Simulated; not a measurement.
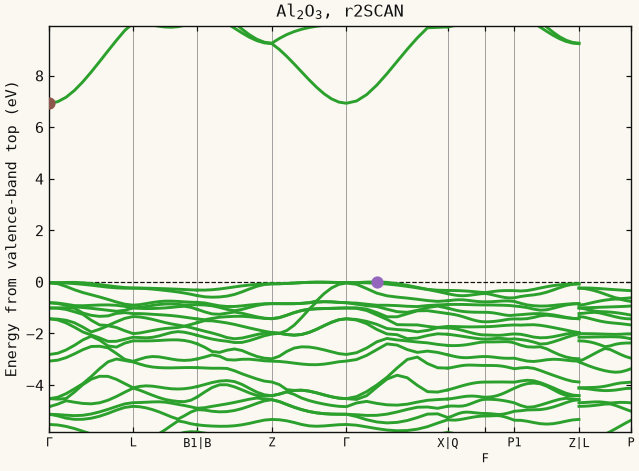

What does this figure show?

Band structure of Al$_{2}$O$_{3}$, space group R-3, 10 atoms in the primitive cell (a = 4.798 Å, c = 13.388 Å (hexagonal axes)). Computed with an electronic-structure code: r2SCAN, built-in PAW, no spin polarisation, no spin-orbit coupling, 7×7×7 k mesh, 500 eV cutoff, Fermi-Dirac smearing of 0.05 eV. Energies are counted from the top of the valence band.

An insulator. The gap along this path is 6.93 eV, from the valence-band top between Γ and X to the conduction-band bottom at Γ; the smallest direct gap, at Γ, is only slightly larger at 6.95 eV. At Γ the top valence band lies only 0.03 eV lower. The direct gaps are 6.95 eV at Γ and 9.31 eV at Z.

The PAW data sets were made with another functional. LDA, GGA and most meta-GGA functionals understate gaps. The usual form of Al2O3 is corundum. In reduced coordinates of the cell that was run, L is (0.5, 0, 0), B1 is (0.5, 0.231, −0.231), B is (0.769, 0.5, 0.231), Z is (0.5, 0.5, 0.5), X is (0.365, 0, −0.365), Q is (0.635, 0.365, 0), F is (0.5, 0.5, 0), P1 is (0.635, 0.635, 0.231) and P is (0.769, 0.365, 0.365).

Cost: the r2SCAN band structure behind this (10 atoms in its input) took 24 s of wall time on 4 threads of Intel Xeon at 2.5 GHz (Skylake/Cascade Lake), with a peak memory of 0.84 GiB. The host was shared with other jobs. The program was a development build.
